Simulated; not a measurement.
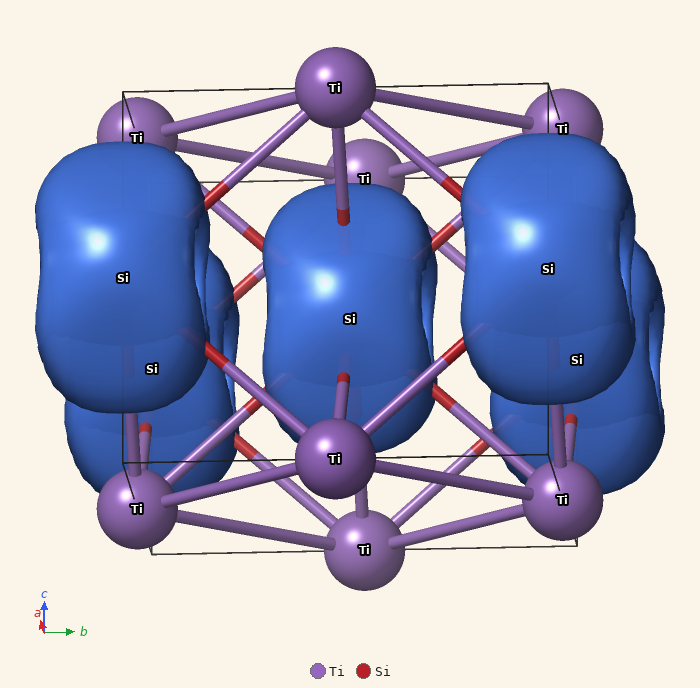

Figure 1: TiSi. Isosurface of the electron localisation function at 0.65 (blue), seen at an oblique angle. Only the valence region is drawn (cores and ρ < 0.01 e/Å³ removed). Sticks mark near contacts.

Space group Cmmm; a structure from a database of computed crystals, not necessarily the ambient phase.

Theory: Kohn-Sham DFT of a periodic cell, LDA, built-in PAW.

```
Ti Si
1.0
     3.55821    0.00000    0.00000
     0.00000    4.14879    0.00000
     0.00000    0.00000    3.72628
Ti Si
2 2
Cartesian
  0.0000 2.0744 0.0000
  1.7791 0.0000 0.0000
  0.0000 0.0000 1.8631
  1.7791 2.0744 1.8631
```

> What do the ELF domains correspond to?

At this value the surface marks out two regions wrapped around Si (the valence shell of each), counted in one cell of 4 atoms. Any copies at cell faces, edges or corners count once. Along the contacts the grid gives the following. Ti–Si (2.58 Å): the ELF peaks at about 0.75 in the valence shell of Si, 0.9 Å from its nucleus, and is about 0.35 at the midpoint. Ti–Ti (2.73 Å): the ELF is about 0.30 at the midpoint: no shared electron pair shows on this line.

> Does the calculation make it a metal, or give it a gap?

It has no gap at the Fermi level in this calculation.

Time and hardware: the LDA single point behind this (2 atoms in its input) took 2 s (wall time) on 2 threads of Arm Neoverse V1, with a peak memory of 0.33 GiB. The command was `dft run input.yaml --threads 2 --pin off --max-ram 5632MiB --backend cpu --events-out ev --progress --plain --runs-dir out`. The host was shared, so the time is rough. The program was a development build.
